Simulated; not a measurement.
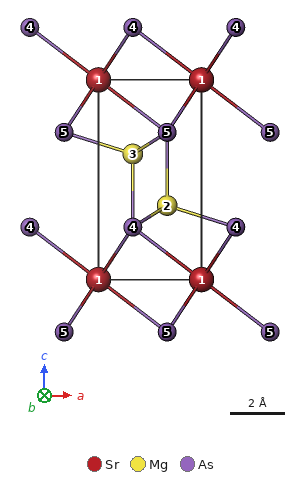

Solid SrMg$_{2}$As$_{2}$ (P-3m1): the ratio of the cell's length along z to its lengths across, counted as 1 for the reference, is changed at fixed volume (a c/a path), with the atoms kept at their fractional coordinates. x, y and z are the Cartesian axes of the input. The picture shows the reference cell. The picture is a ball-and-stick view of the cell of the calculation, seen along the b axis.

Level of theory: DFT LDA, scalar-relativistic, plane waves, PAW. Settings: plane-wave cutoff 420 eV; k-point mesh 9 × 9 × 4; occupations gaussian; smearing width 0.05 eV; no spin polarisation. Energies (free energies at the smearing named) are counted from the cell as listed in its source, which wasn't relaxed.

The input:
```yaml
crystal:
  lattice:
    - [4.4166444179, 0.0, 0.0]
    - [-2.2083222089, 3.8249262654, 0.0]
    - [0.0, 0.0, 7.41514765]
  atoms:
    - { symbol: Sr, position: [0.0, 0.0, 0.0] }
    - { symbol: Mg, position: [0.6666666667, 0.3333333333, 0.37093538] }
    - { symbol: Mg, position: [0.3333333333, 0.6666666667, 0.62906462] }
    - { symbol: As, position: [0.3333333333, 0.6666666667, 0.26262806] }
    - { symbol: As, position: [0.6666666667, 0.3333333333, 0.73737194] }
basis:
  ecutwfc: 420
kpoints:
  mp_grid: { grid: [9, 9, 4] }
hamiltonian:
  xc: lda
scf:
  occupations: { method: gaussian, width: 0.05 }
output:
  forces: true
  stress: true
  eigenvalues: true
```

> What energies does the calculation give (the relative ratio: 0.80, 0.85, 0.92, 0.96, 1.00, 1.05, 1.10, 1.20)?

```
axial ratio over its reference value  energy change (meV/atom)
                                0.80                     206.3
                                0.85                     106.5
                                0.92                      26.9
                                0.96                       6.1
                                1.00                       0.0
                                1.05                       9.8
                                1.10                      36.3
                                1.20                     130.2
```

The lowest computed point lies at the relative ratio 1.00 (0.0 meV/atom). At the ends of the scan the energy is 206.3 meV/atom (0.80) and 130.2 meV/atom (1.20). The unrelaxed reference is under a pressure of −2.6 GPa. The distortion keeps the space group P-3m1. At the relative ratio 0.80 the cell of the drawing goes a 4.417 → 4.758 Å, b 4.417 → 4.758 Å, c 7.415 → 6.390 Å.

The computed profile:

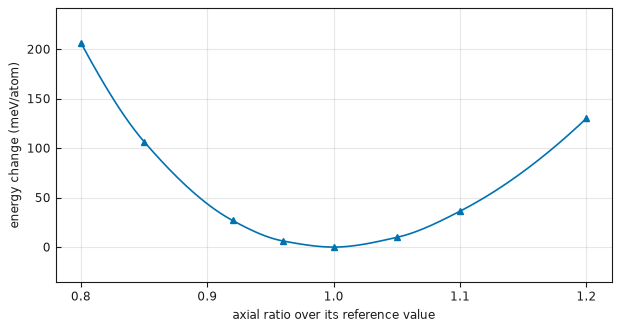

Run times: 8 of the runs behind this (LDA single point; inputs of 5 atoms) needed 19 to 20 s of wall time each (median 20 s), on one thread (processor not recorded). The program was a development build.
